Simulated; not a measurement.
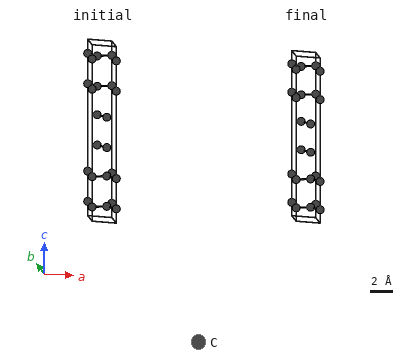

The structure of solid C (set up in R-3m) before (left) and after (right) a relaxation, at one scale.

The picture is a ball-and-stick view of the conventional cell (3 times the calculation's cell), seen slightly off an axis. Lengths and directions refer to the drawn axes.

Case: relaxed at 35 GPa.

All numbers below come from DFT LDA, scalar-relativistic, plane waves, PAW.

Input
```yaml
crystal:
  lattice:
    - [1.2077367924, 0.6972871622, 5.6678590178]
    - [-1.2077367924, 0.6972871622, 5.6678590178]
    - [0.0, -1.3945743243, 5.6678590178]
  atoms:
    - { symbol: C, position: [0.0806830354, 0.0806830354, 0.0806830354] }
    - { symbol: C, position: [0.9193169646, 0.9193169646, 0.9193169646] }
    - { symbol: C, position: [0.2524144983, 0.2524144983, 0.2524144983] }
    - { symbol: C, position: [0.7475855017, 0.7475855017, 0.7475855017] }
basis:
  ecutwfc: 420
kpoints:
  mp_grid: { grid: [18, 18, 18] }
hamiltonian:
  xc: lda
scf:
  occupations: { method: fermi_dirac, width: 0.15 }
output:
  forces: true
  stress: true
  eigenvalues: true
relax:
  adjacent_minimum: "off"
  f_tol: 0.001
  max_steps: 60
  cell: { stress_tol: 0.02, p_target: 35.0 }
```

Run as
```bash
dft run input.yaml --threads 1 --pin off --max-ram 3072MiB --backend cpu --events-out ev --progress --plain --runs-dir out
```

**What changed between the two?**

The run was cut off at its time limit before it had confirmed the relaxation, so the last structure need not be the relaxed one. Over 5 geometry steps the energy rises by 89.3 meV per atom. With the target pressure of 35 GPa, the enthalpy E + pV changes by −36.4 meV per atom. The pressure goes from 18.00 to 35.00 GPa. The atoms keep their places relative to the cell (all moves are under 0.005 Å). The volume changes by −8.0 %, with a = b 2.415 → 2.395 Å (−0.9 %), c 17.004 → 15.909 Å (−6.4 %). Among the contacts that change: C1–C4 1.395 → 1.383 Å. The space group stays R-3m (No. 166). Cost: 85 s on 1 thread of Intel(R) Xeon(R) Platinum 8259CL CPU @ 2.50GHz (Skylake/Cascade Lake), with other jobs on the host, peak memory 0.53 GiB.
